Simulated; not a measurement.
# In6Ga7P15: geometry relaxation (part 3 of 3)

Continued. System: In6Ga7P15 (defect cell, 28 atoms in the cell). Method: DFT PBE, scalar-relativistic, plane waves, PAW, no spin polarisation; cutoff 420 eV, 2×2×2 k-mesh, Gaussian smearing of 0.01 eV. The structure derives from a Materials Project entry. It belongs to a series of runs on one base structure; here: P on a In site (a), charge +0, atoms relaxed at the host's cell.

Trajectory as extended XYZ (Å, eV, eV/Å), 4 of the 7 frames kept, from step=1 to step=7:
```
28
Lattice="6.0800 1.1701 6.6453 -4.0533 4.6804 6.6453 -2.0267 -5.8505 6.6453" Properties=species:S:1:pos:R:3:forces:R:3 step=1 energy=-71409.19521
P     0.0214   -0.0341    9.9629   -0.1865   0.1549  -0.3746
In    2.0267    3.5103    9.9785   -0.0746   0.4971   0.2529
In    2.0267   -3.5103    9.9785    0.2760  -0.1054   0.1552
In    4.0533    0.0000    9.9785   -0.0810  -0.0182   0.0321
In   -4.0533    0.0000    9.9785   -0.3628  -0.3031   0.2479
In   -2.0267    3.5103    9.9785    0.0721   0.0515   0.0648
In   -2.0267   -3.5103    9.9785   -0.4539  -0.1555   0.2522
Ga    0.0000    0.0000    0.0044    0.0064  -0.0081  -0.0415
Ga    0.0000   -2.3402    6.6497   -0.0127  -0.0154   0.0553
Ga   -2.0267    1.1701    6.6497   -0.0100  -0.0194  -0.0163
Ga   -2.0267   -1.1701   13.2950    0.0840   0.0622  -0.0330
Ga    2.0267    1.1701    6.6497   -0.0330   0.0249   0.0159
Ga    2.0267   -1.1701   13.2950   -0.0103   0.0156   0.0083
Ga    0.0000    2.3402   13.2950    0.0348   0.0119  -0.0083
P     0.0000    0.0000    2.3822   -0.0372  -0.0085  -0.0208
P    -0.0145   -2.4413    9.0469    0.2457   1.4748  -0.2800
P    -2.1142    1.1773    9.0289    1.4629  -0.3091  -0.0220
P    -2.0267   -1.1701   15.6728   -0.0316  -0.0300  -0.0017
P     2.0345    1.2363    9.0407   -0.7382  -1.2260  -0.0506
P     2.0267   -1.1701   15.6728    0.0294  -0.0442   0.0016
P     0.0000    2.3402   15.6728   -0.0672   0.0646  -0.0017
P     0.0159    0.0127   12.6106   -0.1003  -0.1246  -0.4118
P     2.0267    3.5103   12.5550   -0.0168   0.0351  -0.0123
P     2.0267   -3.5103   12.5550    0.0145  -0.0007   0.0108
P    -2.0267   -1.1701    5.9096    0.0173   0.0171   0.0549
P    -4.0533    0.0000   12.5550   -0.0064  -0.0134  -0.0218
P     2.0267   -1.1701    5.9096   -0.0248  -0.0085   0.0967
P     0.0000    2.3402    5.9096    0.0044  -0.0196   0.0481
28
Lattice="6.0800 1.1701 6.6453 -4.0533 4.6804 6.6453 -2.0267 -5.8505 6.6453" Properties=species:S:1:pos:R:3:forces:R:3 step=3 energy=-71409.85899
P    -0.0070   -0.0033   10.0163    0.0142   0.0008  -0.8627
In    1.9351    3.4369    9.9874    0.0390   0.1859  -0.0649
In    2.0085   -3.4035    9.9894    0.1259  -0.1259  -0.0589
In    3.9667    0.0312    9.9613    0.0969  -0.0398   0.0264
In   -3.9546   -0.0424    9.9865   -0.1634  -0.0588  -0.0478
In   -2.0178    3.4173    9.9506   -0.0037   0.1120   0.0261
In   -1.9549   -3.4534    9.9614   -0.0903  -0.0692   0.0250
Ga   -0.0145   -0.0003   -0.0202    0.0542   0.0000  -0.0211
Ga   -0.0146   -2.3232    6.6018    0.0120   0.0870  -0.0335
Ga   -1.9993    1.1698    6.6000    0.0736  -0.0349  -0.0326
Ga   -2.0059   -1.1617   13.3181    0.0681   0.0376   0.0464
Ga    2.0141    1.1330    6.6046   -0.1108   0.0015  -0.0372
Ga    2.0190   -1.1539   13.3256   -0.1091   0.0253   0.0411
Ga   -0.0065    2.3290   13.3238    0.0185  -0.1256   0.0340
P    -0.0047    0.0003    2.3730   -0.0048   0.0014   0.0922
P     0.0138   -2.0783    9.0023   -0.0012  -0.0258   0.1047
P    -1.8096    1.0235    8.9995   -0.0239   0.0034   0.1084
P    -2.0790   -1.1182   15.6886   -0.0456   0.0309   0.1497
P     1.7873    1.0440    9.0070    0.0129   0.0140   0.1058
P     2.0033   -1.2434   15.6945    0.0017  -0.0579   0.1460
P     0.0682    2.3558   15.6940    0.0449   0.0319   0.1314
P     0.0057    0.0044   12.7464   -0.0056   0.0034   0.0500
P     2.0116    3.4940   12.5690    0.0278   0.0416   0.0131
P     2.0112   -3.4897   12.5722    0.0283  -0.0475   0.0045
P    -2.0500   -1.1549    5.8925    0.0075  -0.0534   0.0109
P    -4.0373   -0.0075   12.5695   -0.0530   0.0052   0.0085
P     2.0236   -1.2073    5.8845    0.0392   0.0428   0.0248
P     0.0305    2.3529    5.8941   -0.0536   0.0140   0.0091
28
Lattice="6.0800 1.1701 6.6453 -4.0533 4.6804 6.6453 -2.0267 -5.8505 6.6453" Properties=species:S:1:pos:R:3:forces:R:3 step=5 energy=-71410.00253
P    -0.0050   -0.0016    9.7506   -0.0046   0.0115   0.0332
In    1.9168    3.4787   10.0015   -0.0223  -0.0157   0.0446
In    2.0526   -3.4027   10.0049   -0.0014   0.0254   0.0360
In    3.9682    0.0321    9.9972   -0.0024   0.0118   0.0027
In   -3.9749   -0.0803   10.0033    0.0364  -0.0036   0.0410
In   -2.0191    3.4204    9.9970   -0.0036  -0.0195   0.0005
In   -1.9554   -3.4602    9.9954    0.0109   0.0017   0.0117
Ga   -0.0005   -0.0020    0.0005   -0.0080   0.0007   0.0443
Ga   -0.0097   -2.3109    6.5732   -0.0252  -0.0371   0.0095
Ga   -1.9988    1.1610    6.5680   -0.0155   0.0381   0.0152
Ga   -1.9797   -1.1220   13.3535    0.0094  -0.0045   0.0394
Ga    2.0004    1.1472    6.5744    0.0552  -0.0128   0.0081
Ga    1.9581   -1.1554   13.3538   -0.0009   0.0162   0.0410
Ga    0.0172    2.2712   13.3526   -0.0124  -0.0074   0.0397
P    -0.0029   -0.0031    2.4124   -0.0016   0.0023  -0.0477
P     0.0242   -2.1114    8.9577   -0.0015   0.0359  -0.0178
P    -1.8433    1.0325    8.9518    0.0338  -0.0231   0.0119
P    -2.1073   -1.1023   15.7271    0.0031  -0.0193  -0.0237
P     1.8114    1.0748    8.9590   -0.0334  -0.0212  -0.0171
P     2.0056   -1.2736   15.7277    0.0121   0.0063  -0.0271
P     0.0973    2.3705   15.7267   -0.0271   0.0112  -0.0266
P    -0.0011   -0.0028   12.7012    0.0020   0.0039  -0.0351
P     2.0108    3.4913   12.5837   -0.0063   0.0151  -0.0413
P     2.0165   -3.4911   12.5864    0.0136  -0.0114  -0.0362
P    -2.0742   -1.1706    5.9163    0.0066  -0.0209  -0.0199
P    -4.0327   -0.0047   12.5859   -0.0081  -0.0077  -0.0448
P     2.0459   -1.2119    5.9163    0.0190   0.0179  -0.0164
P     0.0228    2.3778    5.9156   -0.0277   0.0063  -0.0251
28
Lattice="6.0800 1.1701 6.6453 -4.0533 4.6804 6.6453 -2.0267 -5.8505 6.6453" Properties=species:S:1:pos:R:3:forces:R:3 step=7 energy=-71410.00518
P    -0.0023   -0.0017    9.7516    0.0006  -0.0001   0.0068
In    1.9119    3.4735   10.0078   -0.0014   0.0014   0.0007
In    2.0503   -3.3968   10.0081    0.0022   0.0003   0.0009
In    3.9657    0.0374    9.9941    0.0010  -0.0036   0.0029
In   -3.9685   -0.0818   10.0080   -0.0007   0.0002   0.0015
In   -2.0201    3.4152    9.9940    0.0027   0.0009   0.0028
In   -1.9522   -3.4580    9.9941   -0.0008   0.0010   0.0025
Ga   -0.0019   -0.0017    0.0031    0.0000  -0.0003  -0.0015
Ga   -0.0138   -2.3184    6.5698    0.0005   0.0017  -0.0019
Ga   -2.0027    1.1671    6.5694    0.0020  -0.0015  -0.0008
Ga   -1.9739   -1.1254   13.3603    0.0002   0.0017   0.0020
Ga    2.0102    1.1463    6.5699   -0.0017  -0.0007  -0.0018
Ga    1.9575   -1.1478   13.3609   -0.0014  -0.0009  -0.0004
Ga    0.0110    2.2678   13.3604    0.0011  -0.0005   0.0027
P    -0.0023   -0.0019    2.4081    0.0002   0.0006  -0.0012
P     0.0240   -2.1061    8.9536    0.0024  -0.0021  -0.0073
P    -1.8376    1.0279    8.9533   -0.0041  -0.0009  -0.0075
P    -2.1075   -1.1019   15.7298   -0.0026  -0.0024   0.0005
P     1.8073    1.0731    8.9536   -0.0005   0.0031  -0.0079
P     2.0036   -1.2749   15.7301    0.0022  -0.0015   0.0011
P     0.0978    2.3716   15.7299   -0.0008   0.0032  -0.0001
P    -0.0015   -0.0020   12.6917   -0.0012   0.0002  -0.0011
P     2.0045    3.4923   12.5842   -0.0005   0.0010   0.0016
P     2.0206   -3.4866   12.5847    0.0010   0.0007   0.0000
P    -2.0747   -1.1695    5.9130    0.0004   0.0015   0.0017
P    -4.0311   -0.0109   12.5845   -0.0006  -0.0011   0.0001
P     2.0458   -1.2130    5.9130   -0.0019  -0.0001   0.0014
P     0.0230    2.3773    5.9129    0.0016  -0.0018   0.0024
```

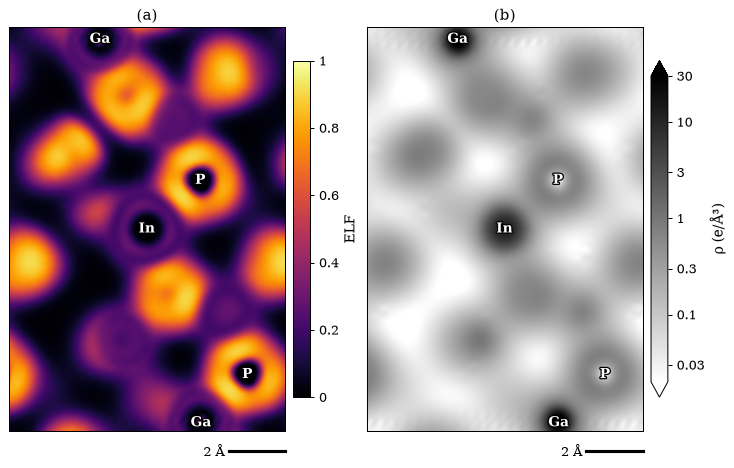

*(a) electron localisation function; (b) valence electron density on the (11̄0) plane of the calculation cell.*

Ga–P (2.37 Å): ρ at the midpoint is about 0.53 e/Å³; the ELF is about 0.75 at the midpoint. In–P (2.56 Å): ρ at the midpoint is about 0.44 e/Å³; the ELF is about 0.55 at the midpoint. Away from the nuclei the density in this plane falls to 0.01 e/Å³ at its lowest. The strong features right at Ga lie inside the PAW spheres (semicore, d or f shells) and say nothing about bonding. In a PAW calculation such maps are meaningful between the atoms, not at the nuclei.

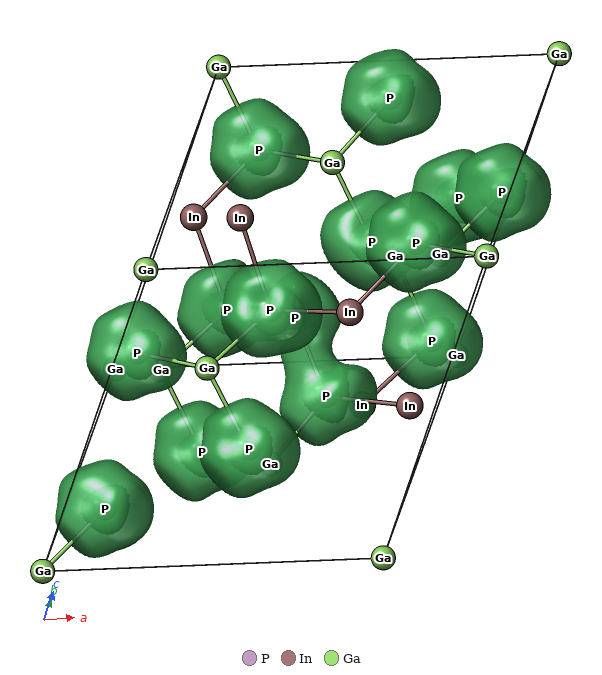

*Isosurface of the ELF at 0.65 (green), seen at an oblique angle. Only the valence region is drawn (cores and ρ < 0.01 e/Å³ removed). Sticks mark near contacts. The outline is the calculation cell.*

Values along some short contacts: Ga–P (2.37 Å): the ELF is about 0.75 at the midpoint.

The run was set up as follows.

The input:
```yaml
crystal:
  lattice:
    - [6.0800048151, 1.1700974722, 6.6453272006]
    - [-4.0533365434, 4.6803898888, 6.6453272006]
    - [-2.0266682717, -5.8504873611, 6.6453272005]
  atoms:
    - { symbol: P, position: [0.5013144786, 0.4954678127, 0.5024590131] }
    - { symbol: In, position: [0.7862396473, 0.6433825044, 0.071953933] }
    - { symbol: In, position: [0.6433825044, 0.071953933, 0.7862396473] }
    - { symbol: In, position: [0.9290967901, 0.2148110759, 0.3576682187] }
    - { symbol: In, position: [0.071953933, 0.7862396473, 0.6433825044] }
    - { symbol: In, position: [0.3576682187, 0.9290967901, 0.2148110759] }
    - { symbol: In, position: [0.2148110759, 0.3576682187, 0.9290967901] }
    - { symbol: Ga, position: [0.0002193312, 0.0002193312, 0.0002193312] }
    - { symbol: Ga, position: [0.2859336169, 0.1430764741, 0.5716479027] }
    - { symbol: Ga, position: [0.1430764741, 0.5716479027, 0.2859336169] }
    - { symbol: Ga, position: [0.4287907598, 0.7145050455, 0.8573621884] }
    - { symbol: Ga, position: [0.5716479027, 0.2859336169, 0.1430764741] }
    - { symbol: Ga, position: [0.8573621884, 0.4287907598, 0.7145050455] }
    - { symbol: Ga, position: [0.7145050455, 0.8573621884, 0.4287907598] }
    - { symbol: P, position: [0.1194909212, 0.1194909212, 0.1194909212] }
    - { symbol: P, position: [0.4025904711, 0.256111978, 0.7026870355] }
    - { symbol: P, position: [0.2533108266, 0.6977498197, 0.4076292472] }
    - { symbol: P, position: [0.5480623497, 0.8337766354, 0.9766337783] }
    - { symbol: P, position: [0.6937549919, 0.4107085786, 0.2559961361] }
    - { symbol: P, position: [0.9766337783, 0.5480623497, 0.8337766354] }
    - { symbol: P, position: [0.8337766354, 0.9766337783, 0.5480623497] }
    - { symbol: P, position: [0.634497017, 0.6324661662, 0.6307029918] }
    - { symbol: P, position: [0.9154776718, 0.7726205289, 0.2011919575] }
    - { symbol: P, position: [0.7726205289, 0.2011919575, 0.9154776718] }
    - { symbol: P, position: [0.0583348146, 0.3440491003, 0.4869062432] }
    - { symbol: P, position: [0.2011919575, 0.9154776718, 0.7726205289] }
    - { symbol: P, position: [0.4869062432, 0.0583348146, 0.3440491003] }
    - { symbol: P, position: [0.3440491003, 0.4869062432, 0.0583348146] }
  host:
    lattice:
      - [2.0266682717, 1.1700974722, 6.6453272006]
      - [-2.0266682717, 1.1700974722, 6.6453272006]
      - [0.0, -2.3401949444, 6.6453272005]
    atoms:
      - { symbol: In, position: [0.5005253616, 0.5005253616, 0.5005253616] }
      - { symbol: Ga, position: [0.0002193312, 0.0002193312, 0.0002193312] }
      - { symbol: P, position: [0.1194909212, 0.1194909212, 0.1194909212] }
      - { symbol: P, position: [0.629763386, 0.629763386, 0.629763386] }
basis:
  ecutwfc: 420
  xc_grid: 2
kpoints:
  mp_grid: { grid: [2, 2, 2], shift: [0.5, 0.5, 0.5] }
hamiltonian:
  xc: pbe
scf:
  occupations: { method: gaussian, width: 0.01 }
output:
  forces: true
  stress: false
  eigenvalues: true
  charged_corrections:
    defect_position: [0.50052536, 0.50052536, 0.50052536]
    epsilon: [[14.5268, 0.0, 0.0], [0.0, 14.5268, 0.0], [0.0, 0.0, 14.0871]]
  write_density: true
  write_potential: true
  elf: true
  volumetric_format: npy
relax:
  adjacent_minimum: "off"
  f_tol: 0.025
  max_steps: 45
```

Run as:
```bash
dft run input.yaml --threads 4 --pin off --max-ram 10240MiB --backend cpu --events-out ev --progress --plain --runs-dir out
```

Summary:

| quantity | value |
| --- | --- |
| outcome | converged |
| electrons treated | 244 |
| free energy | −71410.0052 eV |
| Fermi energy | 7.318 eV |
| gap on the k-point mesh | 0.45 eV |
| final volume | 661.87 Å³ |
| largest force (length of the vector) at the end | 0.009 eV/Å |
| hardware | 4 threads of Arm Neoverse V2, 24 GiB of memory available, shared host |
| wall time | 2.1 min (CPU time 8.5 min) |
| peak memory | 2 GiB |
